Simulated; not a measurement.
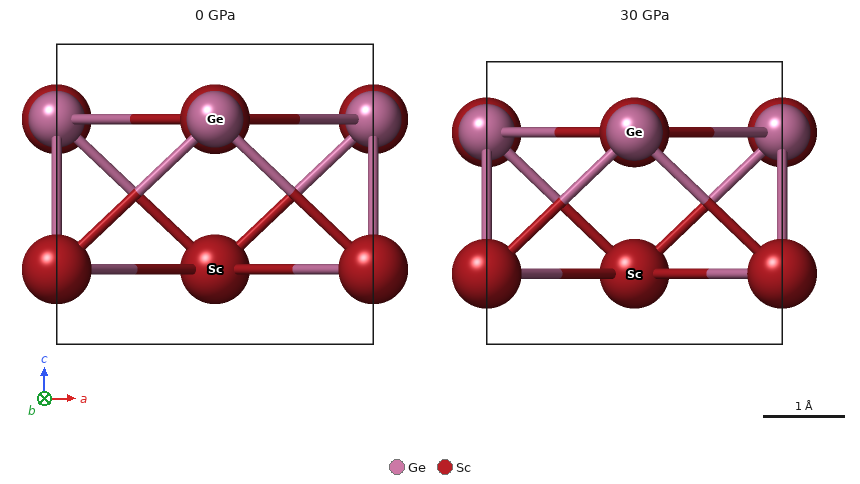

Solid ScGe (set up in Cmcm), relaxed (cell and atoms) at several target pressures. The picture shows the first and the last member. The picture is a ball-and-stick view of the conventional cell (2 times the calculation's cell), seen along the b axis. Lengths and directions refer to the drawn axes.

Computed with an electronic-structure code: LDA, built-in PAW. Set-up: plane-wave cutoff 420 eV; k-point mesh 5 × 5 × 5; occupations fermi-dirac; smearing width 0.05 eV; no spin polarisation; cell and atoms relaxed; force threshold 0.01 eV/Å.

```csv
pressure (GPa),volume (Å³/atom),a (Å),b (Å),c (Å)
0,17.985,3.919,9.879,3.716
2,17.661,3.895,9.821,3.694
5,?,?,?,?
10,16.604,3.810,9.625,3.622
20,15.624,3.727,9.440,3.553
30,14.866,3.657,9.295,3.499
```

> Estimate the missing row from the others, and compare with the calculation.

Murnaghan's form V = V₀(1 + B′P/B₀)^(−1/B′), with V₀ = 17.985 Å³ from the row at zero pressure, fits the other rows with B₀ = 107 GPa and B′ = 3.83 (largest miss 0.004 Å³). At 5 GPa it gives 17.985 × (1 + 3.83 × 5/107)^(−1/3.83) = 17.228 Å³ per atom. The calculation gives 17.226 Å³/atom (a = 3.861 Å, b = 9.741 Å, c = 3.664 Å). The estimate is 0.002 Å³/atom too high. From the first member to the last: Sc–Sc 3.516 → 3.276 Å, Ge–Sc 2.707 → 2.531 Å, Ge–Sc 2.970 → 2.797 Å.

The whole series:

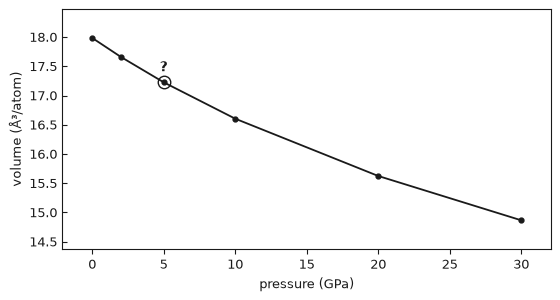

Timing: 6 timed runs behind this (LDA cell relaxation; inputs of 4 atoms) took 15 to 19 s of wall time each (median 16 s), on 2 threads of Arm Neoverse V1. Launch command: `dft run input.yaml --threads 2 --pin off --max-ram 5632MiB --backend cpu --events-out ev --progress --plain --runs-dir out`. The hosts were shared with other jobs. The program was a development build.
